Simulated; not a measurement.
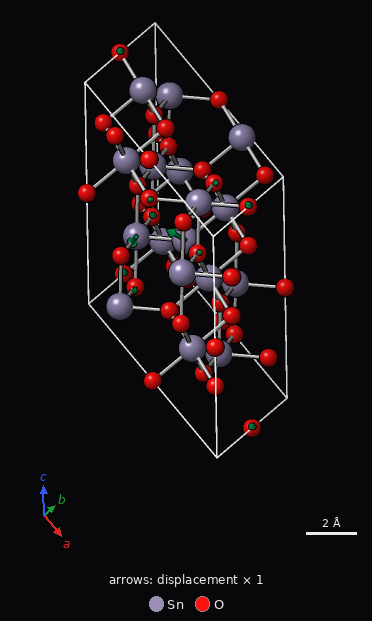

This is a relaxation of a defect cell of composition Sn₁₇O₃₁. The starting structure is drawn; green arrows show the displacements, at their true length.

A ball-and-stick model of the cell of the calculation (origin shifted), seen slightly off an axis.

Case: Sn on a O site (g), charge +0, atoms relaxed at the host's cell.

These are results of an electronic-structure code, DFT PBE, scalar-relativistic, plane waves, PAW, not measurements. (plane-wave cutoff 420 eV; k-point mesh 2 × 2 × 2; occupations gaussian; smearing width 0.01 eV; mesh shifted by (0.5, 0.5, 0.5); no spin polarisation; atoms relaxed in a fixed cell; force threshold 0.025 eV/Å; at most 45 steps)

Q: What happened in the run?

A: The atom that moves furthest is a Sn atom (1.10 Å roughly along [−1 −1 0]). Largest moves by element: Sn 1.10 Å, O 0.39 Å. The cell stays as it was. Among the contacts that change: O–Sn 3.660 → 2.206 Å, O–Sn 3.498 → 2.244 Å, O–Sn 2.089 → 2.893 Å, O–Sn 2.957 → 2.198 Å. New near contacts form: O–Sn (2.96 → 2.20 Å), O–Sn (3.50 → 2.24 Å), O–Sn (3.66 → 2.21 Å). Near contacts open: O–Sn (2.09 → 2.89 Å). Among the angles between lasting bonds that change: Sn–Sn–O 180.0° → 107.2°, O–Sn–O 101.6° → 136.7°, Sn–Sn–Sn 101.6° → 73.4°. The energy falls by 11.421 eV per cell of the calculation in 19 geometry steps. The largest force component goes from 14 to 0.011 eV/Å.

Time and hardware: the PBE relaxation behind this (48 atoms in its input) took 5.3 min of wall time on 4 threads (processor not recorded). The command was `dft run input.yaml --threads 4 --pin off --max-ram 6144MiB --backend cpu --events-out ev --progress --plain --runs-dir out`. The program was a development build.
